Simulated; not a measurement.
Input structure:

```
Zn Pt
1.0
     5.59591    0.00000    0.00000
     0.00000    5.64273    0.00000
    -0.17630    0.00000    3.61943
Zn Pt
2 6
Direct
  0.50000 0.50275 0.00000
  0.00000 0.00275 0.00000
  0.26169 0.25016 0.53208
  0.50000 0.99693 0.00000
  0.73831 0.25016 0.46792
  0.76169 0.75016 0.53208
  0.00000 0.49693 0.00000
  0.23831 0.75016 0.46792
```

**Give a crystallographic description of this input.**

The formula is ZnPt3. The atoms follow space group C2 (No. 5); the Bravais lattice is base-centred monoclinic. Cell content 2 Zn, 6 Pt; Z = 2. Numbers of contacts at bonding distance: Zn 12 and Pt 12.

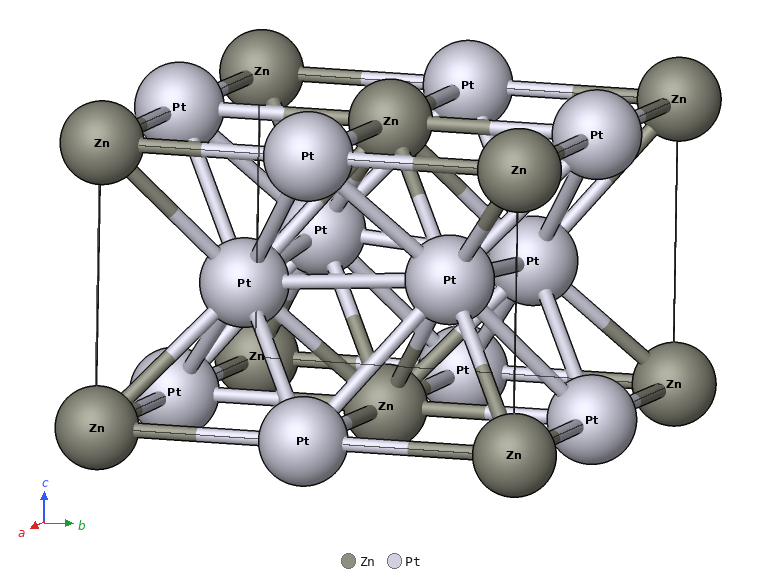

Shown here is a ball-and-stick view of the crystal, taken slightly off an axis. The parallelepiped is the conventional unit cell.

The cell started as a structure as deposited in the Crystallography Open Database. The cell was then strained or its atoms displaced on purpose. It went into a calculation with the program.

At this level of theory the cell isn't at rest (compressed, at 19 GPa and force components up to 1.3 eV/Å), so its distances can differ from those at equilibrium, the more so the softer the solid.

Cost: the PBE single point behind this (4 atoms in its input) took 27 s (wall time) on one thread (processor not recorded). The command was `dft run input.yaml --threads 1 --pin off --max-ram 1331MiB --backend cpu --events-out ev --progress --plain --runs-dir out`. The program was a development build.
